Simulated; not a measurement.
The structure in question:

```
CELL_PARAMETERS angstrom
6.01649 0.00000 0.00000
-3.00824 5.21043 0.00000
0.00000 0.00000 19.48374
ATOMIC_POSITIONS crystal
Sn 0.33333 0.66667 0.33300
P 0.00000 0.00000 0.27671
P 0.33333 0.66667 0.05730
S 0.00618 0.32739 0.24855
S 0.67261 0.67879 0.24855
S 0.32121 0.99382 0.24855
S 0.65356 0.99622 0.08490
S 0.00378 0.65734 0.08490
S 0.34266 0.34644 0.08490
Sn 0.00000 0.00000 0.66633
P 0.66667 0.33333 0.61005
P 0.00000 0.00000 0.39063
S 0.67285 0.66072 0.58188
S 0.33928 0.01212 0.58188
S 0.98788 0.32715 0.58188
S 0.32022 0.32955 0.41824
S 0.67045 0.99067 0.41824
S 0.00933 0.67978 0.41824
Sn 0.66667 0.33333 0.99967
P 0.33333 0.66667 0.94338
P 0.66667 0.33333 0.72397
S 0.33952 0.99406 0.91521
S 0.00594 0.34546 0.91521
S 0.65454 0.66048 0.91521
S 0.98689 0.66288 0.75157
S 0.33712 0.32400 0.75157
S 0.67600 0.01311 0.75157
```

Q: Work out the structure from the coordinates.

A: It has the composition SnP2S6. It is rhombohedral (trigonal R), space group R3 (No. 146). Cell content 3 Sn, 6 P, 18 S; Z = 3. The polyhedra are SnS6 octahedra; they share no atoms with one another. Each Sn is bonded to six S in a distorted octahedral arrangement at 2.59 Å. P is coordinated by three S and one P in a distorted tetrahedral arrangement (2.03 Å to S, 2.22 Å to P). Each S has one Sn and one P in a bent arrangement (2.59 Å to Sn, 2.03 Å to P). The contacts within bonding distance build SnP2S6 layers parallel to (001).

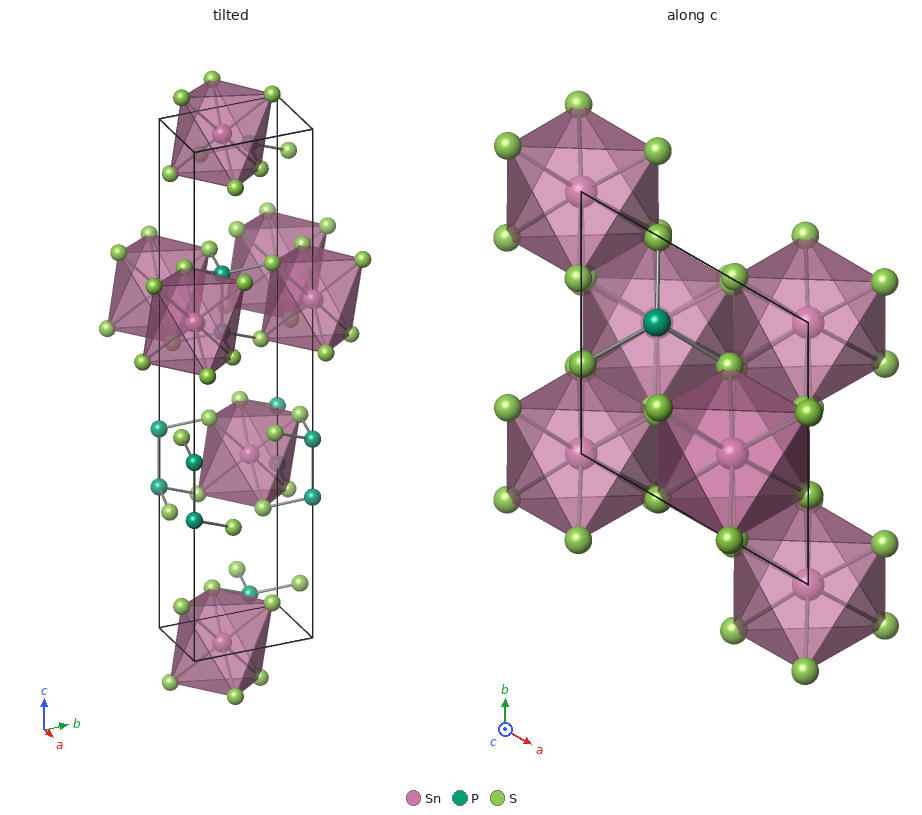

Shown here is a polyhedral view of the crystal, taken slightly off an axis and along the c axis. The parallelepiped is the conventional unit cell. A few atoms beyond the faces are included.

Origin of the cell: a structure listed in the Materials Project. The structure drawn was relaxed with DFT, r2SCAN+rVV10, plane waves, PAW.

Run time: the r2SCAN+rVV10 relaxation behind this (9 atoms in its input) took 69 s of wall time on 8 threads of Intel Xeon Platinum 8488C (Sapphire Rapids). Launch command: `dft run input.yaml --threads 8 --pin off --max-ram 12902MiB --backend cpu --events-out ev --progress --plain --runs-dir out`. The host was shared, and the program was a development build.
